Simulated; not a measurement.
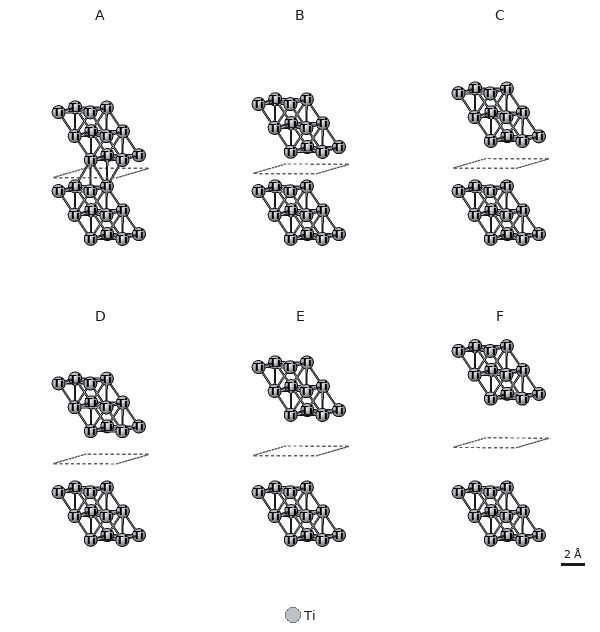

A scan of a crystal of Ti (Fm-3m) along one coordinate. Style: ball-and-stick. Shown: the layers on both sides of the dashed plane, from the side, nearly along that plane.

Computed with DFT r2SCAN, scalar-relativistic, plane waves, PAW. Set-up: plane-wave cutoff 500 eV; k-point mesh 19 × 19 × 4; occupations gaussian; smearing width 0.15 eV; no spin polarisation. Energies (free energies at the smearing named) are counted from the cell as listed in its source, which wasn't relaxed.

**What is being scanned?**

The crystal is pulled apart rigidly along the normal of the (1 1 1) plane of the conventional cell, at a cut between a plane of Ti below and one of Ti above, 2.34 Å apart. In the frames the opening is 0.25 Å (A), 1.00 Å (B), 2.00 Å (C), 3.00 Å (D), 4.50 Å (E), 6.00 Å (F). One cut stands in each cell, which starts 14.1 Å high; nothing is relaxed, and the dashed outline marks the cut. Their energies are 0.070 J/m², 1.458 J/m², 3.180 J/m², 3.883 J/m², 4.156 J/m², 4.193 J/m².

Cost: 12 of the runs behind this (r2SCAN single point; inputs of 6 atoms) needed 35 to 58 s of wall time each (median 40 s), on 2 threads of Arm Neoverse V2 or virtual AMD Turin (Zen 5). The hosts were shared, and the program was a development build.
